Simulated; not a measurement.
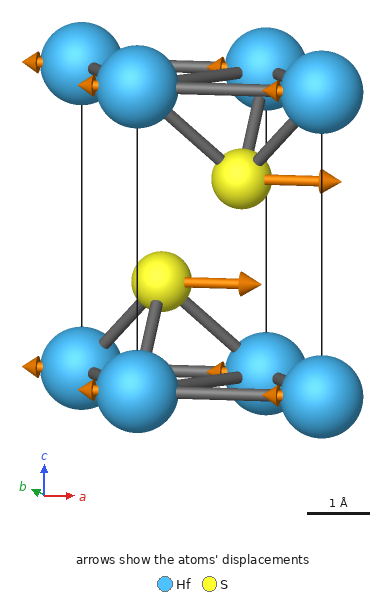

The lowest optical mode of a crystal of HfS2 relaxed at 50 GPa, space group P-3m1 (No. 164), at the zone centre. The orange arrows are the displacements of the atoms (eigenvector over the root of the mass), of arbitrary overall length and sign. The picture is a ball-and-stick view of the cell of the calculation, seen slightly off an axis.

Method: DFT LDA, scalar-relativistic, plane waves, PAW.

Input file:
```yaml
crystal:
  lattice:
    - [3.0718225311, 0.0, 0.0]
    - [-1.5359112656, 2.6602763479, 0.0]
    - [0.0, 0.0, 4.9866116262]
  atoms:
    - { symbol: Hf, position: [0.0, 0.0, 0.0] }
    - { symbol: S, position: [0.6666666667, 0.3333333333, 0.6842090035] }
    - { symbol: S, position: [0.3333333333, 0.6666666667, 0.3157909965] }
basis:
  ecutwfc: 420
kpoints:
  mp_grid: { grid: [18, 18, 8] }
hamiltonian:
  xc: lda
scf:
  occupations: { method: fermi_dirac, width: 0.15 }
output:
  eigenvalues: true
phonons:
  method: dfpt
  eigenvectors: true
```

Launched with:
```bash
dft run input.yaml --threads 1 --pin off --max-ram 3072MiB --backend cpu --events-out ev --progress --plain --runs-dir out
```

The frequencies depend somewhat on the k-mesh and the smearing.

Is this crystal at a minimum with respect to the drawn distortion?

Answer. Yes: this softest mode has a real frequency, and so have all others here. That speaks for this wave vector alone: the rest of the zone isn't judged here. This is the E_u mode (doubly degenerate; one member of the set is drawn) at 7.40 THz, the lowest optical level, infrared-active by symmetry. The S sublattice moves against the Hf sublattice, along a; the kinetic energy is shared as S 74 %, Hf 26 %. In this calculation the crystal has no gap, so free carriers would screen its infrared response.

Run time: the LDA phonon run behind this needed 2.7 min on one thread of Intel Xeon 6975P-C (Granite Rapids), with a peak memory of 2 GiB. The host was shared, so the time is rough. The program was a development build.
